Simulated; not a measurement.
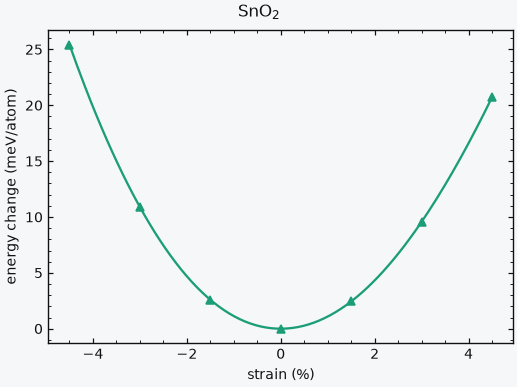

The plot gives the computed energy change against strain for SnO₂, space group P4_2/mnm (No. 136).

Starting cell:
```yaml
crystal:
  lattice:
    - [4.76844, 0.00000, 0.00000]
    - [0.00000, 4.76844, 0.00000]
    - [0.00000, 0.00000, 3.21240]
  atoms:
    - { symbol: Sn, position: [0.50000, 0.50000, 0.50000] }
    - { symbol: Sn, position: [0.00000, 0.00000, 0.00000] }
    - { symbol: O, position: [0.19375, 0.80625, 0.50000] }
    - { symbol: O, position: [0.80625, 0.19375, 0.50000] }
    - { symbol: O, position: [0.30625, 0.30625, 0.00000] }
    - { symbol: O, position: [0.69375, 0.69375, 0.00000] }
```

Method: energy, stress and cell of a relaxed crystal along a series of strains, atoms and what the cell freedom names relaxed within the symmetry; stress is positive in compression; plane waves with PAW datasets, Γ-centred k mesh; energies extrapolated to zero smearing. Level: PBEsol, no spin polarisation.

- wave cutoff: 420 eV
- k mesh: 6×6×8
- occupations: Gaussian
- smearing width: 0.02 eV
- strain kind: uniaxial along c
- cell freedom: lengths a and b free, angles held

From this curve and the settings, what does the calculation give for the stress zz, band gap and volume change at the same points?

The stress zz falls from 15.19 GPa at strain −4.5 % to −11.80 GPa at 4.5 %, and changes sign near 0.0 %. The band gap stays open and runs from 1.222 eV at strain −4.5 % to 0.621 eV at 4.5 %. The volume change rises from −1.24 % at strain −4.5 % to 1.21 % at 4.5 %.

| strain (%) | stress zz (GPa) | band gap (eV) | volume change (%) |
| --- | --- | --- | --- |
| −4.5 | 15.19 | 1.222 | −1.24 |
| −3.0 | 9.72 | 1.125 | −0.81 |
| −1.5 | 4.64 | 1.022 | −0.39 |
| 0.0 | −0.01 | 0.920 | 0.00 |
| 1.5 | −4.33 | 0.814 | 0.42 |
| 3.0 | −8.25 | 0.715 | 0.81 |
| 4.5 | −11.80 | 0.621 | 1.21 |

Caveats: a crossing between the sampled k points may be missed.

Wall-clock times with 6 atoms in the input: PBEsol single point, 11 s; PBEsol cell relaxation (6 runs), 74 to 88 s each. They ran on one thread of Arm Neoverse N1. Launch command: `dft run input.yaml --threads 1 --pin off --max-ram 2560MiB --backend cpu --events-out ev --progress --plain --runs-dir out`. This isn't a like-for-like benchmark. The hosts were shared, and the program was a development build.
